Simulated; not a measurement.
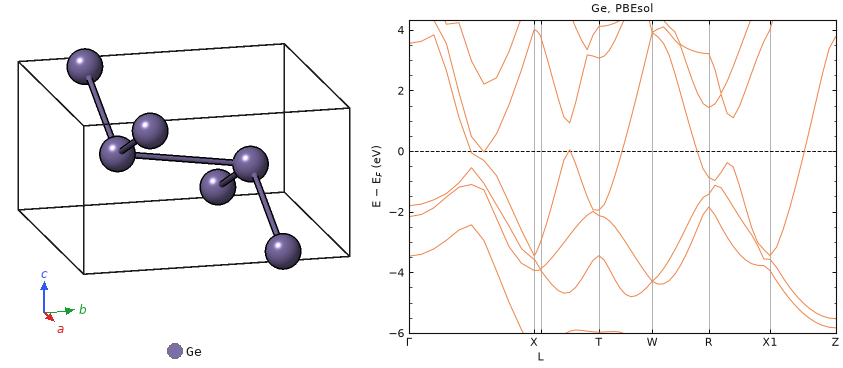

Band structure, beside the structure. Energies are counted from the Fermi level. The path runs straight from each named point to the next.

The input:

```yaml
crystal:
  lattice:
    - [-2.4713072722, 2.6247454862, 1.46568594]
    - [2.4713072722, -2.6247454862, 1.46568594]
    - [2.4713072722, 2.6247454862, -1.46568594]
  atoms:
    - { symbol: Ge, position: [0.314057, 0.064057, 0.25] }
    - { symbol: Ge, position: [0.685943, 0.935943, 0.75] }
kpoints:
  mp_grid: { grid: [11, 11, 11] }
  band_path:
    path:
      - [0.0, 0.0, 0.0]
      - [0.3279556249, 0.3279556249, -0.3279556249]
      - [0.2995808082, 0.3563304415, -0.2995808082]
      - [0.0, 0.5, 0.0]
      - [0.25, 0.25, 0.25]
      - [0.5, 0.0, 0.0]
      - [0.6720443751, -0.3279556249, 0.3279556249]
      - [0.5, -0.5, 0.5]
    npoints: 10
scf:
  occupations: { method: fermi_dirac, width: 0.05 }
hamiltonian:
  xc: pbesol
  pseudopotentials: { kind: all_electron, lapw: { basis_error: 0.001 } }
output:
  forces: true
  stress: true
  eigenvalues: true
```

System: Ge, space group Imma, 2 atoms in the primitive cell, strain z fixed volume of 0.02.

Level of theory: PBEsol, all-electron LAPW, no spin polarisation, no spin-orbit coupling, 11×11×11 k mesh, Fermi-Dirac smearing of 0.05 eV.

Q: Is there a gap at the Fermi level?

A: A metal: bands cross the Fermi level along this path.

Q: Which levels at Z lie nearest to the Fermi level?

A: At Z the nearest levels lie 5.53 eV below and 3.77 eV above the Fermi level.

This isn't the form of Ge at room conditions, which is diamond. Bands are joined in order of energy, so crossings between the computed points show as kinks or gaps. In reduced coordinates of the cell that was run, X is (0.328, 0.328, −0.328), L is (0.3, 0.356, −0.3), T is (0, 0.5, 0), W is (0.25, 0.25, 0.25), R is (0.5, 0, 0), X1 is (0.672, −0.328, 0.328) and Z is (0.5, −0.5, 0.5).

The PBEsol band structure behind this (2 atoms in its input) took 83 s of wall time on one thread of Intel Xeon at 2.5 GHz (Skylake/Cascade Lake), with a peak memory of 0.59 GiB. Command: `dft run input.yaml --threads 1 --pin off --max-ram 3072MiB --backend cpu --events-out ev --progress --plain --runs-dir out`. The host was shared, and the program was a development build.
